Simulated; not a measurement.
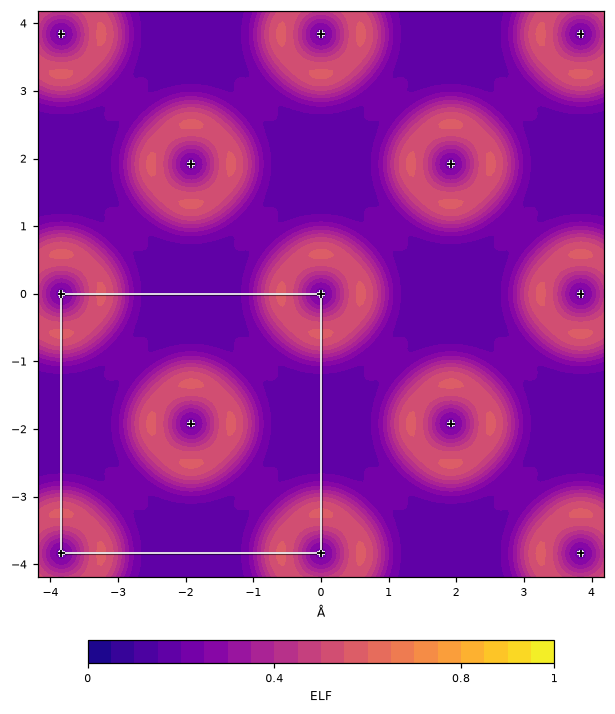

The ELF on a plane through atoms (crosses mark nuclei in the plane).

Computed with DFT LDA, scalar-relativistic, plane waves, PAW.

Candidates:
A. Si, a = 5.40 Å, b = 5.40 Å, c = 5.40 Å, α = 90.00°, β = 90.00°, γ = 90.00°. Space group Fd-3m; a cell that goes back to a database of computed crystals (as listed there, or changed since), not necessarily the ambient phase.
B. Pd, a = 3.84 Å, b = 3.84 Å, c = 3.84 Å, α = 90.00°, β = 90.00°, γ = 90.00°. Space group Fm-3m; a cell that goes back to a database of computed crystals (as listed there, or changed since), not necessarily the ambient phase.

### Which system is this?

Candidate B: Pd on the (100) plane of the conventional cell, which holds Pd. Pd–Pd (2.71 Å): the ELF is about 0.20 at the midpoint (no localised pair shows between them).

Cost: of two timed runs behind this (LDA cell relaxation), the shorter took 0.78 s of wall time and the longer 1.4 s, on 4 threads of Intel Xeon 6975P-C (Granite Rapids). The hosts were shared, and the program was a development build.
